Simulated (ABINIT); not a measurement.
System: wurtzite GaAs, space group P6_3mc, 4 atoms in the cell.

```xyz
4
Lattice="3.9936 0.0000 0.0000 -1.9968 3.4586 0.0000 0.0000 0.0000 6.5861" Properties=species:S:1:pos:R:3 pbc="T T T"
As    1.9968    1.1529    5.7564
As    0.0000    2.3057    2.4633
Ga    1.9968    1.1529    3.2929
Ga    0.0000    2.3057    6.5860
```

Level of theory: r2SCAN, JTH PAW PBE v2.0, no spin polarisation, no spin-orbit coupling, 8×8×4 k mesh, 544 eV cutoff, Fermi-Dirac smearing of 0.05 eV; code ABINIT 10.8.3 (patched build).

What does the calculation give for the electronic structure? The path is Γ–M–K–Γ–A–L–H–A.

A semiconductor. The gap along this path is 0.96 eV and direct: both edges lie at Γ. Two bands meet at the valence-band top at Γ: it is doubly degenerate (spin aside). The next level lies only 0.19 eV lower. The top valence band spans 2.9 eV and the lowest conduction band 2.4 eV. The direct gaps are 2.56 eV at A, 3.76 eV at L and 5.39 eV at K.

The PAW data sets were made with another functional. Spin-orbit coupling is left out, which matters for As. LDA, GGA and most meta-GGA functionals understate gaps. The usual form of GaAs is zincblende.

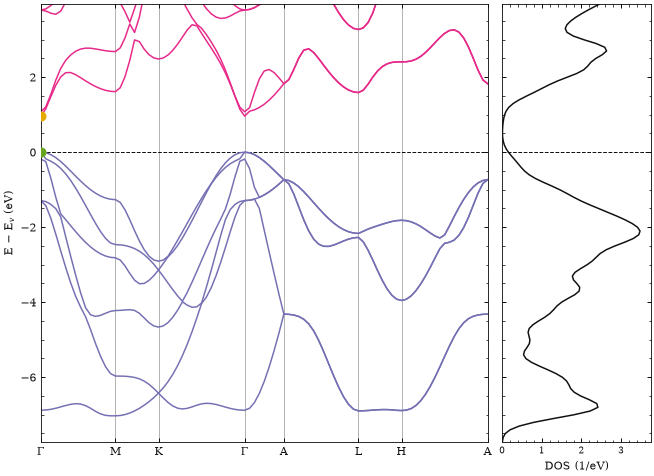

Band structure and density of states. Energies are counted from the top of the valence band. The path runs straight from each named point to the next. The DOS curve is built from the levels of the k mesh with Gaussians 0.55 eV wide, which also blur the band edges; ripples of that width can come from the mesh.

Time and hardware: the r2SCAN band structure behind this (4 atoms in its input) took 9.7 min (wall time) on one thread of Intel Xeon 6975P-C (Granite Rapids). Command: `abinit run.abi > log 2>&1`. The host was shared, so the time is rough.
